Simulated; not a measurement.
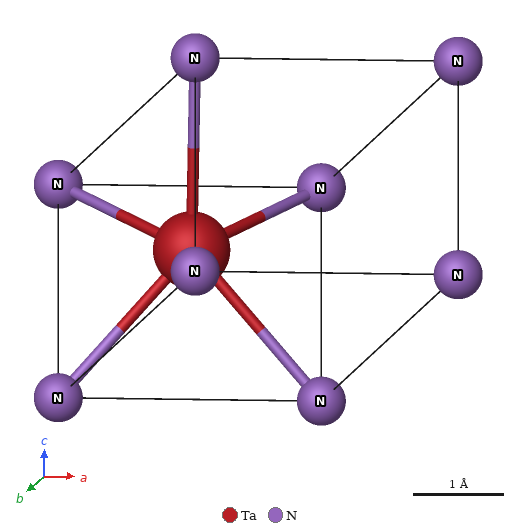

The starting point is crystalline TaN (set up in P-6m2). The picture is a ball-and-stick view of the cell of the calculation, seen from a free direction.

These are results of DFT, PBE, PAW with the program's default frozen-core files, scalar-relativistic, not measurements. (plane-wave cutoff 420 eV; k-point mesh 12 × 12 × 10; occupations fermi dirac; smearing width 0.02 eV; no spin polarisation)

The variant: All lengths are scaled by +2.0 % (volume +6.0 %), the atoms keeping their fractional coordinates. No relaxation follows.

Q: What is the effect?

A: Energy change: +20.2 meV per atom. Pressure: 4.7 GPa before, −13.7 GPa after. The principal stresses (compression positive) are −14.4 GPa along c and −13.4 GPa across it. All forces vanish by symmetry. Some distances before and after: Ta–Ta 2.938 → 2.996 Å, Ta–Ta 2.883 → 2.940 Å, N–Ta 2.226 → 2.270 Å. The space group stays P-6m2 (No. 187).

Drawn alike, the variant:

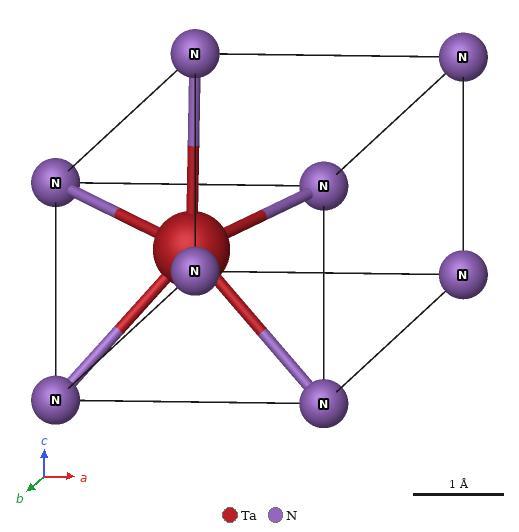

Of two timed runs behind this (inputs of 2 atoms), the shorter took 4 s of wall time and the longer 19 s, on one thread of Arm Neoverse V2. Launch command: `dft run input.yaml --threads 1 --pin off --max-ram 3072MiB --backend cpu --events-out ev --progress --plain --runs-dir out`. The hosts were shared, so the times are rough. The program was a development build.
